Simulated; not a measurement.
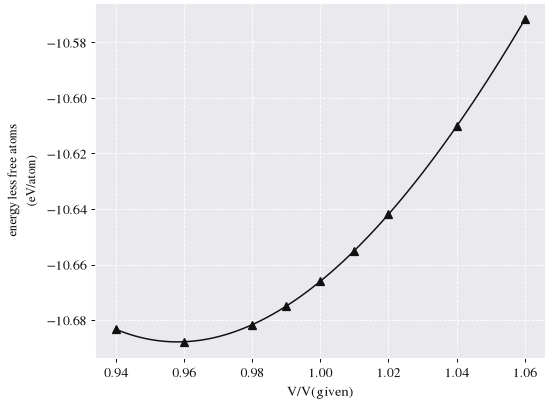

The figure shows the energy less free atoms against V/V(given).

Method: periodic Kohn-Sham DFT of a crystal at fixed atoms, scaled to the stated factor times the given cell; pressure positive in compression, energy less spherical unpolarised free atoms. Level: PBEsol.

Q: For which of these solids was it computed?
A. In, R-3m (No. 166), 26.4 Å³/atom
B. NbRu, Pm-3m (No. 221), 16.1 Å³/atom
C. Pd, Fm-3m (No. 225), 14.7 Å³/atom

A: B, NbRu: energy less free atoms from −10.6878 eV/atom to −10.5717 eV/atom, V0 15.46 Å³/atom, B0 256 GPa. The others give: In, energy less free atoms from −2.9590 eV/atom to −2.9438 eV/atom, V0 25.65 Å³/atom, B0 44.3 GPa; Pd, energy less free atoms from −4.4571 eV/atom to −4.4154 eV/atom.

For In, limits of the calculation: shape and atomic fractions are frozen while scaling, which makes layered, chain and framework solids too stiff.

Cost: 18 timed runs behind this took 14 to 78 s of wall time each (median 21 s), on one thread of Intel Xeon 6975P-C (Granite Rapids) or Intel Xeon Platinum 8259CL (Skylake/Cascade Lake). The hosts were shared with other jobs. The program was a development build.
